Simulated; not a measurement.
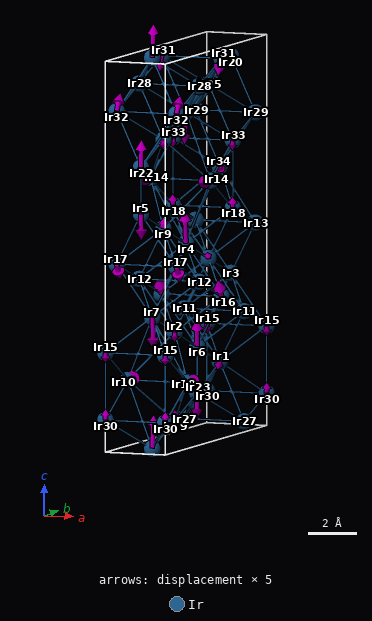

This is a relaxation of an interface cell of composition Ir. The starting structure is drawn; purple arrows show the displacements (the part carried along by the change of the cell is left out), 5 times their true length.

The picture is a ball-and-stick view of the cell of the calculation (origin shifted), seen slightly off an axis.

Case: symmetric tilt boundary Sigma 9 (4 1 1), mirror on a plane, shift [0, 0].

The calculation used an electronic-structure code, DFT PBEsol, scalar-relativistic, plane waves, PAW.

Input file:
```yaml
crystal:
  lattice:
    - [2.7084020135, 0.0, 0.0]
    - [0.0, 11.4907765796, 0.0]
    - [0.0, 0.0, 16.5504120811]
  atoms:
    - { symbol: Ir, position: [0.0, 0.0, 0.0] }
    - { symbol: Ir, position: [1.0, 0.5555555556, 0.1090970626] }
    - { symbol: Ir, position: [0.0, 0.1111111111, 0.2181941251] }
    - { symbol: Ir, position: [1.0, 0.6666666667, 0.3272911877] }
    - { symbol: Ir, position: [0.0, 0.2222222222, 0.4363882503] }
    - { symbol: Ir, position: [0.0, 0.7777777778, 0.0545485313] }
    - { symbol: Ir, position: [1.0, 0.3333333333, 0.1636455939] }
    - { symbol: Ir, position: [0.0, 0.8888888889, 0.2727426564] }
    - { symbol: Ir, position: [0.0, 0.4444444444, 0.381839719] }
    - { symbol: Ir, position: [0.5, 0.3888888889, 0.9954683908] }
    - { symbol: Ir, position: [0.5, 0.9444444444, 0.1363713282] }
    - { symbol: Ir, position: [0.5, 0.5, 0.2454683908] }
    - { symbol: Ir, position: [0.5, 0.0555555556, 0.3545654533] }
    - { symbol: Ir, position: [0.5, 0.6111111111, 0.4954683908] }
    - { symbol: Ir, position: [0.5, 0.1666666667, 0.0818227969] }
    - { symbol: Ir, position: [0.5, 0.7222222222, 0.1909198595] }
    - { symbol: Ir, position: [0.5, 0.2777777778, 0.3000169221] }
    - { symbol: Ir, position: [0.5, 0.8333333333, 0.4091139846] }
    - { symbol: Ir, position: [1.0, 0.5555555556, 0.881839719] }
    - { symbol: Ir, position: [0.0, 0.1111111111, 0.7727426564] }
    - { symbol: Ir, position: [1.0, 0.6666666667, 0.6636455939] }
    - { symbol: Ir, position: [0.0, 0.2222222222, 0.5545485313] }
    - { symbol: Ir, position: [0.0, 0.7777777778, 0.9363882503] }
    - { symbol: Ir, position: [1.0, 0.3333333333, 0.8272911877] }
    - { symbol: Ir, position: [0.0, 0.8888888889, 0.7181941251] }
    - { symbol: Ir, position: [0.0, 0.4444444444, 0.6090970626] }
    - { symbol: Ir, position: [0.5, 0.9444444444, 0.8545654533] }
    - { symbol: Ir, position: [0.5, 0.5, 0.7454683908] }
    - { symbol: Ir, position: [0.5, 0.0555555556, 0.6363713282] }
    - { symbol: Ir, position: [0.5, 0.1666666667, 0.9091139846] }
    - { symbol: Ir, position: [0.5, 0.7222222222, 0.8000169221] }
    - { symbol: Ir, position: [0.5, 0.2777777778, 0.6909198595] }
    - { symbol: Ir, position: [0.5, 0.8333333333, 0.5818227969] }
    - { symbol: Ir, position: [0.0, 0.0, 0.5] }
basis:
  ecutwfc: 420
kpoints:
  mp_grid: { grid: [12, 4, 2] }
hamiltonian:
  xc: pbesol
scf:
  occupations: { method: gaussian, width: 0.1 }
output:
  forces: true
  stress: true
  eigenvalues: true
  populations: true
  write_density: true
  write_potential: true
  elf: true
  volumetric_format: npy
relax:
  adjacent_minimum: "off"
  f_tol: 0.02
  max_steps: 60
  cell: { fix: [a, b, alpha, beta, gamma], stress_tol: 0.1 }
```

Run as
```bash
dft run input.yaml --threads 4 --pin off --max-ram 11264MiB --backend cpu --events-out ev --progress --plain --runs-dir out
```

Q: What happened in the run?

A: The energy falls by 8.370 eV per cell of the calculation in 5 accepted moves (6 points after the start). The largest force component goes from 18 to 0.011 eV/Å. The pressure goes from −2.72 to −0.37 GPa. At 1 point the geometry stayed and the basis and grid were re-selected for the new cell (energy shift of 8.7 meV per cell of the calculation at most each time). The largest moves relative to the cell, 0.29 Å, are those of Ir4 and Ir24. Ir24 goes roughly along +c. Cell: a unchanged at 2.708 Å, b unchanged at 11.491 Å, c 16.550 → 15.994 Å (−3.4 %). Volume −3.4 %. Near-neighbour distances that change, for instance: Ir5–Ir22 1.956 → 2.370 Å, Ir15–Ir30 2.858 → 2.569 Å, Ir10–Ir24 3.160 → 2.881 Å, Ir10–Ir19 3.006 → 2.762 Å.

Timing: the PBEsol cell relaxation behind this (34 atoms in its input) took 18 min of wall time on 4 threads of Intel Xeon 6975P-C (Granite Rapids), with a peak memory of 6.7 GiB. The host was shared, and the program was a development build.
